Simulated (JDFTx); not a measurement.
**Run report: AlAs, single-point calculation at one volume of an equation of state**

The run: single-point calculation at one volume of an equation of state of AlAs (2 atoms in the cell). Method and program: Kohn-Sham DFT of a periodic cell, RPBE, PseudoDojo-SR-PBE-0.5-standard, no spin polarisation (JDFTx 1.7.0 (patched build)).

The structure derives from an entry of the Crystallography Open Database. It belongs to a series of runs on one base structure; here: volume scaled by 0.98.

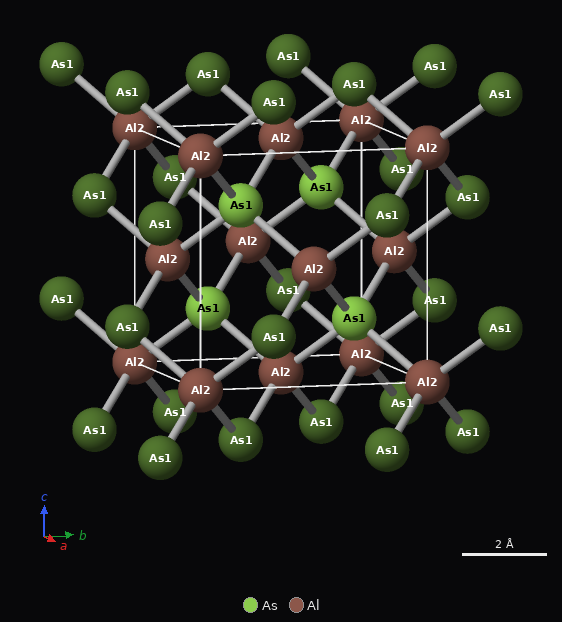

*The structure as given in the input (ball-and-stick view of the cell 4 times as large as that of the calculation, set on its symmetry axes, seen slightly off an axis; neighbours outside the cell are drawn fainter; atoms are numbered from 1 in the order of the input).*

Near neighbours in the crystal (not all of them lie inside the picture): As has 4 Al at 2.43 Å; Al has 4 As at 2.43 Å.

### Results in brief

```tsv
quantity	value
outcome	converged
space group (tolerance 0.01 Å)	F-43m (216)
electrons treated	18
free energy	−2668.2035 eV
gap on the k-point mesh	1.46 eV
pressure	5.58 GPa
largest force (length of the vector)	under 0.001 eV/Å
hardware	1 thread of Intel Xeon @ 2.90GHz (Ice Lake), 16 GiB of memory available, shared host
wall time	61 s
peak memory	0.16 GiB
```

### Notes

The cell is under a pressure of 5.6 GPa at this level, so it is not at its volume of zero pressure.

### Input file
```
lattice Face-Centered Cubic 10.6255651097
coords-type Lattice
ion As     0.7500000000     0.7500000000     0.7500000000 1
ion Al     0.0000000000     0.0000000000     0.0000000000 1

ion-species pseudo/As.upf
ion-species pseudo/Al.upf
elec-cutoff 42 336
elec-ex-corr gga-x-rpbe gga-c-pbe
kpoint-folding 8 8 8
elec-smearing Fermi 0.0018374661
elec-n-bands 15
electronic-SCF nIterations 100 energyDiffThreshold 1e-09
electronic-minimize nIterations 30 energyDiffThreshold 1e-7
forces-output-coords Cartesian

dump-name run.$VAR
dump End Ecomponents EigStats BandEigs Kpoints Forces Stress
```

Run as:
```bash
jdftx -c 1 -i AlAs.in -o AlAs.out
```

### Log
```
*************** JDFTx 1.7.0 (patched build) ***************

Input parsed successfully to the following command list (including defaults):
[... the input with its defaults ...]

---------- Setting up symmetries ----------

Found 48 point-group symmetries of the bravais lattice
Found 24 space-group symmetries with basis
Applied RMS atom displacement 0 bohrs to make symmetries exact.

---------- Initializing the Grid ----------
R =
[            0      5.31278      5.31278  ]
[      5.31278            0      5.31278  ]
[      5.31278      5.31278            0  ]
unit cell volume = 299.914
G =
[  -0.591327   0.591327   0.591327  ]
[   0.591327  -0.591327   0.591327  ]
[   0.591327   0.591327  -0.591327  ]
Minimum fftbox size, Smin = [  64  64  64  ]
Chosen fftbox size, S = [  64  64  64  ]

---------- Initializing tighter grid for wavefunction operations ----------
R =
[            0      5.31278      5.31278  ]
[      5.31278            0      5.31278  ]
[      5.31278      5.31278            0  ]
unit cell volume = 299.914
G =
[  -0.591327   0.591327   0.591327  ]
[   0.591327  -0.591327   0.591327  ]
[   0.591327   0.591327  -0.591327  ]
Minimum fftbox size, Smin = [  44  44  44  ]
Chosen fftbox size, S = [  48  48  48  ]

---------- Exchange Correlation functional ----------
Initialized LibXC exchange functional 'Hammer, Hansen, and Norskov'
Initialized LibXC correlation functional 'Perdew, Burke & Ernzerhof'

---------- Setting up pseudopotentials ----------
Width of ionic core gaussian charges (only for fluid interactions / plotting) set to 0

Reading pseudopotential file 'pseudo/As.upf':
  'As' pseudopotential, 'PBE' functional
  Generated using ONCVPSP code by D. R. Hamann
  15 valence electrons, 3 orbitals, 6 projectors, 1001 radial grid points, with lMax = 2
    3D    l: 2   occupation: 10.0   eigenvalue: -1.493697
    4S    l: 0   occupation:  2.0   eigenvalue: -0.532653
    4P    l: 1   occupation:  3.0   eigenvalue: -0.190913
  Core radius for overlap checks: 1.74 bohrs.

Reading pseudopotential file 'pseudo/Al.upf':
  'Al' pseudopotential, 'PBE' functional
  Generated using ONCVPSP code by D. R. Hamann
  3 valence electrons, 2 orbitals, 6 projectors, 1001 radial grid points, with lMax = 2
    3S    l: 0   occupation:  2.0   eigenvalue: -0.284914
    3P    l: 1   occupation:  1.0   eigenvalue: -0.099668
  Core radius for overlap checks: 1.74 bohrs.

Initialized 2 species with 2 total atoms.

Folded 1 k-points by 8x8x8 to 512 k-points.

---------- Setting up k-points, bands, fillings ----------
Adding inversion symmetry to k-mesh for non-inversion-symmetric unit cell.
Reduced to 29 k-points under symmetry.
Computing the number of bands and number of electrons
Calculating initial fillings.
nElectrons:  18.000000   nBands: 15   nStates: 29

----- Setting up reduced wavefunction bases (one per k-point) -----
average nbasis = 3898.896 , ideal nbasis = 3899.097

---------- Setting up ewald sum ----------
Optimum gaussian width for ewald sums = 2.412974 bohr.
Real space sum over 1331 unit cells with max indices [  5  5  5  ]
Reciprocal space sum over 2197 terms with max indices [  6  6  6  ]

---------- Allocating electronic variables ----------
Initializing wave functions:  linear combination of atomic orbitals
Note: number of bands (15) exceeds available atomic orbitals (13)
As pseudo-atom occupations:   s ( 2 )  p ( 3 )  d ( 10 )
Al pseudo-atom occupations:   s ( 2 )  p ( 1 )
	FillingsUpdate:  mu: +0.309700208  nElectrons: 18.000000
LCAOMinimize: Iter:   0  F: -97.9958786223348426  |grad|_K:  1.849e-03  alpha:  1.000e+00
	FillingsUpdate:  mu: +0.300000000  nElectrons: 18.000000
LCAOMinimize: Iter:   1  F: -98.0020279107187378  |grad|_K:  3.550e-05  alpha:  5.352e-01  linmin: -2.352e-01  cgtest:  6.165e-01
LCAOMinimize: Encountered beta<0, resetting CG.
	FillingsUpdate:  mu: +0.300000000  nElectrons: 18.000000
LCAOMinimize: Iter:   2  F: -98.0020310262997896  |grad|_K:  1.124e-05  alpha:  7.577e-01  linmin: -1.793e-04  cgtest:  5.334e-03
	FillingsUpdate:  mu: +0.300000000  nElectrons: 18.000000
LCAOMinimize: Iter:   3  F: -98.0020313178655016  |grad|_K:  4.295e-07  alpha:  7.067e-01  linmin: -7.931e-04  cgtest: -3.888e-02
	FillingsUpdate:  mu: +0.300000000  nElectrons: 18.000000
LCAOMinimize: Iter:   4  F: -98.0020313184370906  |grad|_K:  2.885e-08  alpha:  9.488e-01  linmin:  3.413e-05  cgtest: -1.391e-02
LCAOMinimize: Converged (|Delta F|<1.000000e-06 for 2 iters).

-------- Electronic minimization -----------
Will mix electronic density at each iteration.
	FillingsUpdate:  mu: +0.300000000  nElectrons: 18.000000
	FillingsUpdate:  mu: +0.272248443  nElectrons: 18.000000
SCF: Cycle:  0   F: -98.053163210064071   dF: -5.113e-02   |Residual|: 5.178e-02   |deigs|: 1.342e-01
	FillingsUpdate:  mu: +0.272976021  nElectrons: 18.000000
SCF: Cycle:  1   F: -98.054421635201109   dF: -1.258e-03   |Residual|: 2.948e-02   |deigs|: 1.096e-02
	FillingsUpdate:  mu: +0.275944256  nElectrons: 18.000000
SCF: Cycle:  2   F: -98.054634656811274   dF: -2.130e-04   |Residual|: 4.818e-03   |deigs|: 3.304e-03
	FillingsUpdate:  mu: +0.276740333  nElectrons: 18.000000
SCF: Cycle:  3   F: -98.054663267978711   dF: -2.861e-05   |Residual|: 2.278e-03   |deigs|: 2.749e-03
	FillingsUpdate:  mu: +0.277270316  nElectrons: 18.000000
SCF: Cycle:  4   F: -98.054667652173748   dF: -4.384e-06   |Residual|: 8.818e-04   |deigs|: 5.337e-04
	FillingsUpdate:  mu: +0.277467498  nElectrons: 18.000000
SCF: Cycle:  5   F: -98.054669000871769   dF: -1.349e-06   |Residual|: 2.567e-04   |deigs|: 2.064e-04
	FillingsUpdate:  mu: +0.277532926  nElectrons: 18.000000
SCF: Cycle:  6   F: -98.054669167381334   dF: -1.665e-07   |Residual|: 7.224e-05   |deigs|: 1.312e-04
	FillingsUpdate:  mu: +0.277547815  nElectrons: 18.000000
SCF: Cycle:  7   F: -98.054669193820786   dF: -2.644e-08   |Residual|: 2.193e-05   |deigs|: 9.036e-05
	FillingsUpdate:  mu: +0.277549349  nElectrons: 18.000000
SCF: Cycle:  8   F: -98.054669202472638   dF: -8.652e-09   |Residual|: 1.317e-05   |deigs|: 7.105e-05
	FillingsUpdate:  mu: +0.277548803  nElectrons: 18.000000
SCF: Cycle:  9   F: -98.054669205765677   dF: -3.293e-09   |Residual|: 4.537e-06   |deigs|: 8.794e-05
	FillingsUpdate:  mu: +0.277549421  nElectrons: 18.000000
SCF: Cycle: 10   F: -98.054669206866507   dF: -1.101e-09   |Residual|: 2.978e-06   |deigs|: 7.282e-05
	FillingsUpdate:  mu: +0.277549847  nElectrons: 18.000000
SCF: Cycle: 11   F: -98.054669207364242   dF: -4.977e-10   |Residual|: 5.467e-07   |deigs|: 4.123e-04
	FillingsUpdate:  mu: +0.277549816  nElectrons: 18.000000
SCF: Cycle: 12   F: -98.054669207528406   dF: -1.642e-10   |Residual|: 4.251e-07   |deigs|: 2.099e-04
SCF: Converged (|Delta E|<1.000000e-09 for 2 iters).

Setting wave functions to eigenvectors of Hamiltonian

# Stress tensor in Cartesian coordinates [Eh/a0^3]:
[  -0.00018955            0            0  ]
[            0  -0.00018955            0  ]
[            0            0  -0.00018955  ]

# Ionic positions in lattice coordinates:
ion As   0.750000000000000   0.750000000000000   0.750000000000000 1
ion Al   0.000000000000000   0.000000000000000   0.000000000000000 1

# Forces in Cartesian coordinates:
force As   0.000000000000000   0.000000000000000  -0.000000000000000 1
force Al   0.000000000000000   0.000000000000000  -0.000000000000000 1

# Energy components:
   Eewald =      -53.8809913083989969
       EH =       37.2257072431266351
     Eloc =      -92.0904628722921217
      Enl =      -51.9866669318025316
      Exc =      -24.9392273178926267
 Exc_core =       10.4267412600301324
       KE =       77.1902307200538047
-------------------------------------
     Etot =      -98.0546692071757064
       TS =        0.0000000003526939
-------------------------------------
        F =      -98.0546692075284057

IonicMinimize: Iter:   0  F: -98.054669207528406  |grad|_K:       -nan
IonicMinimize: None of the convergence criteria satisfied after 0 iterations.

#--- Lowdin population analysis ---
# oxidation-state As -0.258
# oxidation-state Al +0.314

Dumping 'run.eigStats' ...
	eMin: -1.022061 at state 20 ( [ +0.000000 +0.500000 +0.500000 ] spin 0 )
	HOMO: +0.250400 at state 0 ( [ +0.000000 +0.000000 +0.000000 ] spin 0 )
	mu  : +0.277550
	LUMO: +0.304181 at state 20 ( [ +0.000000 +0.500000 +0.500000 ] spin 0 )
	eMax: +0.721412 at state 20 ( [ +0.000000 +0.500000 +0.500000 ] spin 0 )
	HOMO-LUMO gap: +0.053781
	Optical gap  : +0.084689 at state 0 ( [ +0.000000 +0.000000 +0.000000 ] spin 0 )
Done!
```

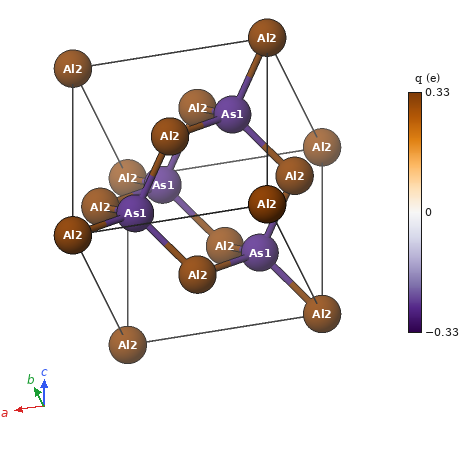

*Löwdin charges, as the colour of each atom (ball-and-stick view of the cell 4 times as large as that of the calculation, set on its symmetry axes, seen at an oblique angle; atoms are numbered from 1 in the order of the input).*

By element: As −0.26 and Al +0.31 e.
